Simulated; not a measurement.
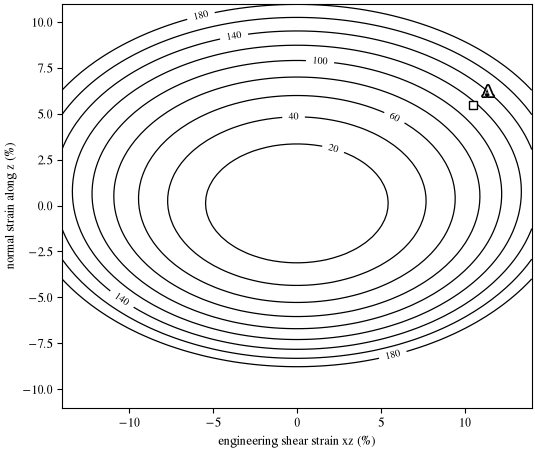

BN (P4_2/mnm, No. 136; 8 atoms in the cell). The energy is mapped over two homogeneous strains (x along [1 0 0], y along [0 1 0], z along [0 0 1] of the conventional cell). Coordinates scanned: (1) engineering shear strain xz; (2) normal strain along z. Nothing is relaxed (fractional coordinates fixed). Grid: 9 × 9 points; 45 points were computed and 36 follow by symmetry. Points are written as (first, second). Energies are in meV/atom, from the lowest grid point. Method: DFT PBEsol, scalar-relativistic, plane waves, PAW. Settings: cutoff 520 eV, k-mesh 6×6×10 in the order of the run's cell vectors, gaussian smearing 0.05 eV, no spin polarisation.

In the figure: contour lines labelled in meV/atom (none above 180), the point A. Between grid points the surface is interpolated.

Which way does the force act at A, and how strong is it?

Answer. A, at (10.5 %, 5.50 %), is not a stationary point. The computed force is 12 meV/atom for each 1 % towards smaller values of engineering shear strain xz and 16 meV/atom for each 1 % towards smaller values of normal strain along z.

PAW datasets: the set soft_1.

The run behind this (8 atoms in its input) took 8.6 min of wall time on 2 threads of Arm Neoverse N1. The command was `dft run input.yaml --threads 2 --pin off --max-ram 4096MiB --backend cpu --events-out ev --progress --plain --runs-dir out`. The host was shared, and the program was a development build.
